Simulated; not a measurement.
**Two runs on AlGaP₂**

System: AlGaP₂ (P-4m2, 4 atoms in the cell).
Method of the first run: DFT PBE, scalar-relativistic, plane waves, PAW, no spin polarisation.

The structure derives from a Materials Project entry. Text and figures count atoms from 1; the logs count them from 0 in places.

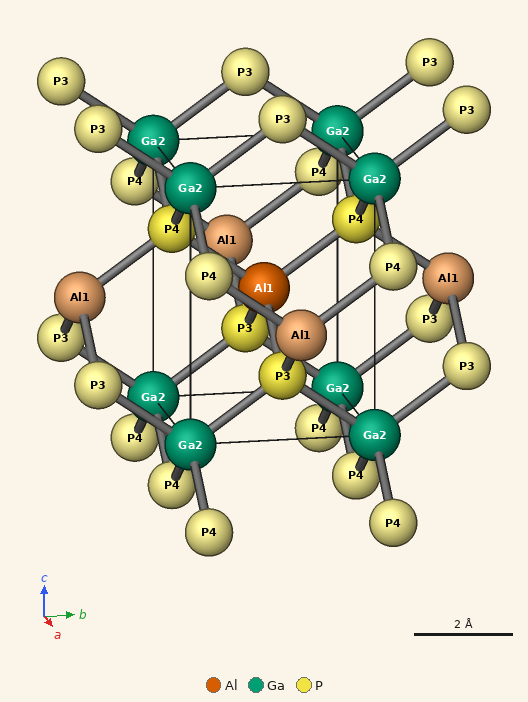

The structure (ball-and-stick view of the cell of the calculation, seen slightly off an axis; neighbours outside the cell are drawn fainter; atoms are numbered from 1 in the order of the input).

Input, the first run:
```yaml
crystal:
  lattice:
    - [3.86549234, 0.0, 0.0]
    - [0.0, 3.86549234, 0.0]
    - [0.0, 0.0, 5.45560781]
  atoms:
    - { symbol: Al, position: [0.5, 0.5, 0.5] }
    - { symbol: Ga, position: [0.0, 0.0, 0.0] }
    - { symbol: P, position: [0.0, 0.5, 0.2503912] }
    - { symbol: P, position: [0.5, 0.0, 0.7496088] }
basis:
  ecutwfc: 420
kpoints:
  mp_grid: { grid: [8, 8, 6] }
hamiltonian:
  xc: pbe
scf:
  occupations: { method: gaussian, width: 0.02 }
output:
  forces: true
  stress: true
  eigenvalues: true
  populations: true
```

Launched with:
```bash
dft run input.yaml --threads 1 --pin off --max-ram 2560MiB --backend cpu --events-out ev --progress --plain --runs-dir out
```

Hardware: 1 thread of Arm Neoverse V2, 112 GiB of memory available, shared host.

Output, shortened to warnings, some set-up lines, iterations and results (the first run):
```
Basis set: ecut = 420 eV, 1611 PW (Γ), exchange–correlation on 54×54×80 points (8 copies of the dense FFT grid, shifted against one another)
Symmetry: 8 space group operations
k-points: 60 of 384 (time reversal used)
Initial density: superposition of atomic densities (neutral atoms: chi_scale 0, normalization atom), corrected by the library's trained network
[...]
SCF iter   1: F=—  HF=-5833.980691 eV  |F-HF|=—  |Δ(HF+E_count)|=         —  Δρ=1.42e-3  dr2=2.80e-3  ethr=1.77e-3  ⟨swp⟩=7.4  Hψ=6557  notcnv=0
SCF iter   2: F=—  HF=-5833.978103 eV  |F-HF|=—  |Δ(HF+E_count)|=   2.59e-3  Δρ=8.00e-4  dr2=3.96e-4  ethr=1.08e-5  ⟨swp⟩=2.9  Hψ=2669  notcnv=0
SCF iter   3: F=—  HF=-5833.978035 eV  |F-HF|=—  |Δ(HF+E_count)|=   6.80e-5  Δρ=2.54e-4  dr2=4.21e-5  ethr=1.52e-6  ⟨swp⟩=2.0  Hψ=1809  notcnv=0
SCF iter   4: F=—  HF=-5833.978017 eV  |F-HF|=—  |Δ(HF+E_count)|=   1.78e-5  Δρ=1.06e-4  dr2=8.38e-6  ethr=1.62e-7  ⟨swp⟩=2.0  Hψ=1684  notcnv=0
SCF iter   5: F=—  HF=-5833.978024 eV  |F-HF|=—  |Δ(HF+E_count)|=   7.40e-6  Δρ=2.91e-5  dr2=1.11e-6  ethr=3.22e-8  ⟨swp⟩=3.0  Hψ=1971  notcnv=0
SCF iter   6: F=—  HF=-5833.978025 eV  |F-HF|=—  |Δ(HF+E_count)|=   8.30e-8  Δρ=1.37e-5  dr2=1.06e-7  ethr=4.27e-9  ⟨swp⟩=2.0  Hψ=1736  notcnv=0
SCF iter   7: F=-5833.978025 eV  HF=-5833.978025 eV  |F-HF|=7.47e-9  |Δ(HF+E_count)|=   1.21e-7  Δρ=3.52e-6  dr2=7.49e-9  ethr=3.85e-10  ⟨swp⟩=6.2  Hψ=4977  notcnv=0
SCF 1 converged in 7 iterations: F = -5833.978025 eV  dr2 = 7.49e-9
SCF converged after 7 iterations
Free energy (F): -5833.978025 eV
Harris-Foulkes:  -5833.978025 eV  (|F-HF|=7.47e-9)
Internal energy: -5833.978025 eV  (E = F + TS)
E sigma→0 (E₀):  -5833.978025 eV
Fermi energy:    6.822147 eV
--- Per-component energies (eV) ---
  E_band       = -62.590263
  E_kinetic    = 279.980867
  E_local      = -2585.233813  (includes V_loc(G=0)·N_el)
  E_nonlocal   = 503.651524
  E_hartree    = 1189.343194
  E_xc         = -232.210487
  E_vxc        = -208.946986  (∫ρ·V_xc dr)
  E_paw        = -3595.514601  (= ΣΔE_a)
  E_vpaw       = -430.732345  (= ΣTr[D̂ρ^β])
  E_aug_tail   = -0.000106  (compensation charges beyond the density's cutoff)
  E_ewald      = -1393.994603
  E_smearing   = -0.000000  (= −TS)
  E_closure    = 0.000000  (closes the sum)
  Σ components = -5833.978025   (vs F -5833.978025, Δ=0.00e0)
--- Forces (eV/Å), atoms counted from 1 ---
  atom   1  Al    -0.00000000     0.00000000     0.00000000
  atom   2  Ga    -0.00000000     0.00000000     0.00000000
  atom   3  P      0.00000000     0.00000000     0.05144592
  atom   4  P      0.00000000     0.00000000    -0.05144592
  max |Σ_I F_I| component: 6.25e-17 eV/Å
--- Stress (GPa, compression-positive) ---
        2.040748       0.000000      -0.000000
        0.000000       2.040748       0.000000
       -0.000000       0.000000       2.101309
  P = ⅓ Tr σ = 2.0609 GPa (20.609 kbar)
--- Löwdin populations: 4 sites ---
  site symbol       q [e]
     0     Al      2.6090
     1     Ga     12.9394
     2      P      5.1704
     3      P      5.1704
  spilling = 0.004264 (of n_electrons = 26.000000)
```

The input of the second run differs as follows (lines with − go, lines with + come):
```diff
-    - [3.86549234, 0.0, 0.0]
-    - [0.0, 3.86549234, 0.0]
-    - [0.0, 0.0, 5.45560781]
+    - [3.7759317864, 0.0, 0.0]
+    - [0.0, 3.7759317864, 0.0]
+    - [0.0, 0.0, 5.3305048705]
-    - { symbol: P, position: [0.0, 0.5, 0.2503912] }
-    - { symbol: P, position: [0.5, 0.0, 0.7496088] }
+    - { symbol: P, position: [0.0, 0.5, 0.2507385255] }
+    - { symbol: P, position: [0.5, 0.0, 0.7492614745] }
+  ecutrho_ratio: 12
-  populations: true
```

What does this change do to the results?

With the same functional and potentials, the second run lies 46.9 meV per atom higher (other lines of the input change too). The gap on the mesh goes from 1.63 to 1.48 eV. The pressure goes from 2.06 to 9.25 GPa. The largest force goes from 0.051 to 0.002 eV/Å. The volume per atom goes from 20.38 to 19.00 Å³. The SCF takes 6 iterations against 7. The plane waves at Γ go from 1611 to 1465.

Output, shortened to warnings, some set-up lines, iterations and results (the second run):
```
Basis set: ecut = 420 eV, 1465 PW (Γ), exchange–correlation on 90×90×128 points (8 copies of the dense FFT grid, shifted against one another)
Symmetry: 8 space group operations
k-points: 60 of 384 (time reversal used)
Initial density: superposition of atomic densities (neutral atoms: chi_scale 0, normalization atom), corrected by the library's trained network
[...]
SCF iter   1: F=—  HF=-5833.793380 eV  |F-HF|=—  |Δ(HF+E_count)|=         —  Δρ=1.35e-3  dr2=2.19e-3  ethr=1.77e-3  ⟨swp⟩=7.5  Hψ=6544  notcnv=0
SCF iter   2: F=—  HF=-5833.790587 eV  |F-HF|=—  |Δ(HF+E_count)|=   2.79e-3  Δρ=9.08e-4  dr2=3.91e-4  ethr=8.44e-6  ⟨swp⟩=2.8  Hψ=2637  notcnv=0
SCF iter   3: F=—  HF=-5833.790496 eV  |F-HF|=—  |Δ(HF+E_count)|=   9.17e-5  Δρ=2.90e-4  dr2=3.38e-5  ethr=1.51e-6  ⟨swp⟩=2.0  Hψ=1808  notcnv=0
SCF iter   4: F=—  HF=-5833.790527 eV  |F-HF|=—  |Δ(HF+E_count)|=   3.10e-5  Δρ=9.43e-5  dr2=4.41e-6  ethr=1.30e-7  ⟨swp⟩=3.0  Hψ=1923  notcnv=0
SCF iter   5: F=—  HF=-5833.790532 eV  |F-HF|=—  |Δ(HF+E_count)|=   4.97e-6  Δρ=2.59e-5  dr2=6.84e-7  ethr=1.70e-8  ⟨swp⟩=3.0  Hψ=1840  notcnv=0
SCF iter   6: F=-5833.790532 eV  HF=-5833.790532 eV  |F-HF|=6.65e-8  |Δ(HF+E_count)|=   5.49e-8  Δρ=1.21e-5  dr2=7.04e-8  ethr=3.85e-10  ⟨swp⟩=5.0  Hψ=5567  notcnv=0
SCF 1 converged in 6 iterations: F = -5833.790532 eV  dr2 = 7.04e-8
SCF converged after 6 iterations
Free energy (F): -5833.790532 eV
Harris-Foulkes:  -5833.790532 eV  (|F-HF|=6.65e-8)
Internal energy: -5833.790532 eV  (E = F + TS)
E sigma→0 (E₀):  -5833.790532 eV
Fermi energy:    7.549725 eV
--- Per-component energies (eV) ---
  E_band       = -46.020555
  E_kinetic    = 284.634179
  E_local      = -2538.306887  (includes V_loc(G=0)·N_el)
  E_nonlocal   = 504.389926
  E_hartree    = 1172.452885
  E_xc         = -234.339642
  E_vxc        = -211.723106  (∫ρ·V_xc dr)
  E_paw        = -3595.270364  (= ΣΔE_a)
  E_vpaw       = -429.914064  (= ΣTr[D̂ρ^β])
  E_aug_tail   = -0.000000  (compensation charges beyond the density's cutoff)
  E_ewald      = -1427.350629
  E_smearing   = -0.000000  (= −TS)
  E_closure    = 0.000000  (closes the sum)
  Σ components = -5833.790532   (vs F -5833.790532, Δ=0.00e0)
--- Forces (eV/Å), atoms counted from 1 ---
  atom   1  Al    -0.00000000     0.00000000     0.00000000
  atom   2  Ga    -0.00000000     0.00000000     0.00000000
  atom   3  P      0.00000000    -0.00000000    -0.00208098
  atom   4  P      0.00000000    -0.00000000     0.00208098
  max |Σ_I F_I| component: 3.47e-17 eV/Å
--- Stress (GPa, compression-positive) ---
        9.253291       0.000000       0.000000
        0.000000       9.253291      -0.000000
        0.000000      -0.000000       9.256264
  P = ⅓ Tr σ = 9.2543 GPa (92.543 kbar)
```

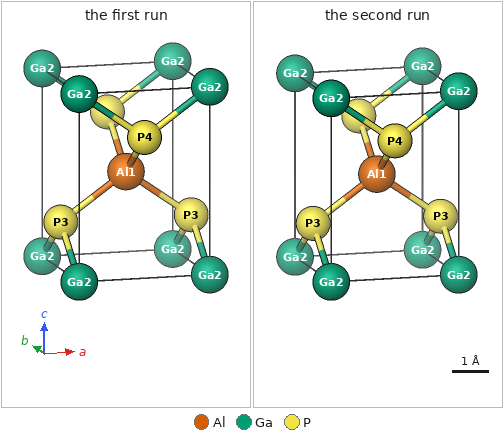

The two input geometries at one scale (ball-and-stick view of the cell of the calculation, seen slightly off an axis). The atoms keep their places relative to the cell (all moves are under 0.005 Å). Cell: a = b 3.865 → 3.776 Å (−2.3 %), c 5.456 → 5.331 Å (−2.3 %). Volume −6.8 %. Among the contacts that change: Al1–P3 2.364 → 2.309 Å, Ga2–P3 2.367 → 2.313 Å.

The two runs side by side:

```tsv
quantity	the first run	the second run
outcome	converged	converged
free energy per atom (eV)	−1458.4945	−1458.4476
gap on the mesh (eV)	1.63	1.48
pressure (GPa)	2.06	9.25
volume per atom (Å³)	20.38	19.00
largest force (eV/Å)	0.051	0.002
SCF iterations	7	6
irreducible k-points	60	60
plane waves at Γ	1611	1465
wall time (shared host)	11 s	8.4 s
```

For the second run: The cell is under a pressure of 9.3 GPa at this level, so it is not at its equilibrium volume.
